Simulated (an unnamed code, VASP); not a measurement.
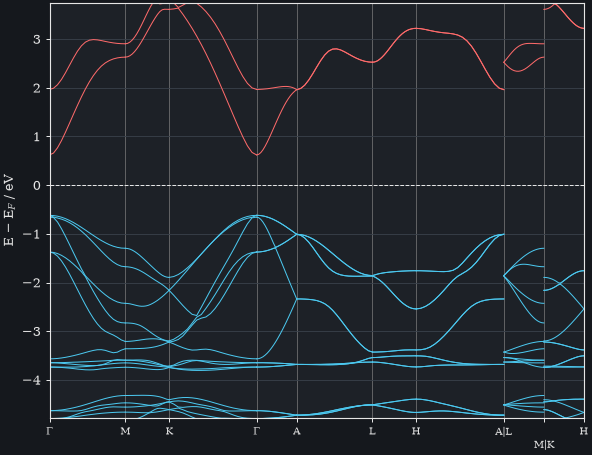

Band structure. Energies are counted from the Fermi level, put mid-gap where there is a gap.

Q: Which system does the plot belong to?
A. wurtzite AgI, space group P6_3mc, 4 atoms in the cell (a = 4.590 Å, c = 7.520 Å (hexagonal axes)); PBEsol
B. WB, space group Cmcm (No. 63), 4 atoms in the primitive cell, strain z fixed volume of 0.02 (a = 4.48 Å, b = 4.48 Å, c = 3.16 Å, α = 90.00°, β = 90.00°, γ = 139.11°); PBEsol
C. Sb, space group I4/mmm (No. 139), 1 atom in the primitive cell (a = 3.153 Å, c = 5.424 Å (tetragonal axes)); LDA

A: A. A semiconductor. The gap along this path is 1.24 eV and direct: both edges lie at Γ. Two bands meet at the valence-band top at Γ: it is doubly degenerate (spin aside). The next level lies only 0.04 eV lower. The top valence band spans 1.4 eV and the lowest conduction band 3.1 eV. A hexagonal (primitive) lattice: the path Γ–M–K–Γ–A–L–H–A|L–M|K–H runs through the special points of its Brillouin zone.

VASP 6.6.1; PBEsol, VASP PAW PBE potentials, release 64 (I, Ag), no spin polarisation, no spin-orbit coupling, 8×8×4 k mesh, 520 eV cutoff, Gaussian smearing of 0.02 eV.

The PAW data sets were made with another functional. Spin-orbit coupling is left out, which matters for I. LDA, GGA and most meta-GGA functionals understate gaps.

Wall times: LDA band structure in the unnamed code, 8.7 s on one thread of AMD EPYC 7R13 (Zen 3); PBEsol band structure in the unnamed code (4 atoms), 45 s on 2 threads of Arm Neoverse V2. Each time covers all that its run computed. The hosts were shared with other jobs. One program was a development build of the unnamed code.
